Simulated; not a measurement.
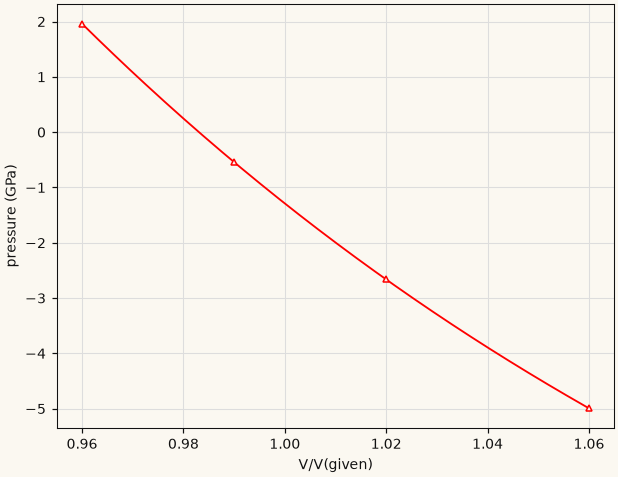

Pressure against V/V(given) for ZnS, space group P6_3mc (No. 186).

V(given) is 19.60 Å³/atom.

The pressure falls from 1.961 GPa at V/V(given) 0.96 to −4.993 GPa at 1.06, and changes sign near 0.98.

Calculation: periodic Kohn-Sham DFT of a crystal at fixed atoms, scaled to the stated factor times the given cell; pressure positive in compression. Level: PBEsol.

| setting | value |
| --- | --- |
| method | frozen-core PAW |
| relativity | scalar |
| k mesh | 8×8×5 |
| occupations | Fermi–Dirac |
| smearing width | 0.03 eV |
| wave cutoff | 420 eV |
| PAW set | soft_2 |

Cell as given: a = 3.811 Å, b = 3.811 Å, c = 6.234 Å, α = 90.00°, β = 90.00°, γ = 120.00°; 4 atoms.

Keep in mind: PAW files made with PBE; shape and atomic fractions are frozen while scaling, which makes layered, chain and framework solids too stiff.

One of the inputs:
```
crystal:
  lattice:
    - [3.8362379197, 0.0, 0.0]
    - [-1.9181189598, 3.3222794933, 0.0]
    - [0.0, 0.0, 6.2752859714]
  atoms:
    - { symbol: Zn, position: [0.3333333333, 0.6666666667, 0.0] }
    - { symbol: Zn, position: [0.6666666667, 0.3333333333, 0.5] }
    - { symbol: S, position: [0.3333333333, 0.6666666667, 0.385] }
    - { symbol: S, position: [0.6666666667, 0.3333333333, 0.885] }
kpoints:
  mp_grid: { grid: [8, 8, 5] }
scf:
  occupations: { method: fermi_dirac, width: 0.03 }
hamiltonian:
  xc: pbesol
  pseudopotentials: { kind: paw }
output:
  forces: true
  stress: true
  eigenvalues: true
  efg: { contact_densities: true }
```

Command:
```bash
dft run input.yaml --threads 1 --pin off --max-ram 4096MiB --backend cpu --events-out ev --progress --plain --runs-dir out
```

Timing: 4 timed runs behind this (inputs of 4 atoms) took 2 to 2.4 s of wall time each, on one thread of AMD EPYC 9R45 (Zen 5). The hosts were shared, so the times are rough. The program was a development build.
